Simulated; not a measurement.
```
CELL_PARAMETERS angstrom
3.91045 0.00000 0.00000
0.00000 3.90976 0.00000
0.00000 0.00000 5.51079
ATOMIC_POSITIONS crystal
Ca 0.50000 0.50000 0.00000
Ca 0.00000 0.00000 0.50000
```

Space group I4/mmm (the run itself found Immm); a cell that goes back to a database of computed crystals (as listed there, or changed since), not necessarily the ambient phase.

All numbers below come from DFT PBE, scalar-relativistic, plane waves, PAW.

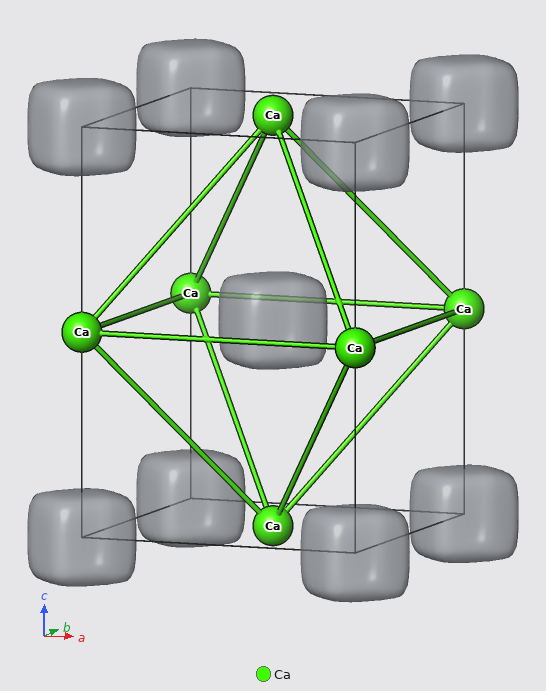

Ca. Isosurface of the electron localisation function at 0.65 (grey), seen slightly off an axis. Core shells and regions of very low density are left out. Sticks mark near contacts.

What do the ELF domains correspond to?

Answer. The ELF exceeds this value in two pockets between the atoms, centred on no nucleus (multi-centre or interstitial), counted in one cell of 2 atoms. Any copies at cell faces, edges or corners count once. There are no localised bonds or lone pairs at this value. Along the contacts the grid gives the following. Ca–Ca (3.90 Å): the ELF is about 0.35 at the midpoint (no shared electron pair shows on this line).

The PBE single point behind this (2 atoms in its input) needed 9.9 s (wall time) on one thread of Arm Neoverse V2, with a peak memory of 0.4 GiB. Command: `dft run input.yaml --threads 1 --pin off --max-ram 2560MiB --backend cpu --events-out ev --progress --plain --runs-dir out`. The host was shared with other jobs. The program was a development build.
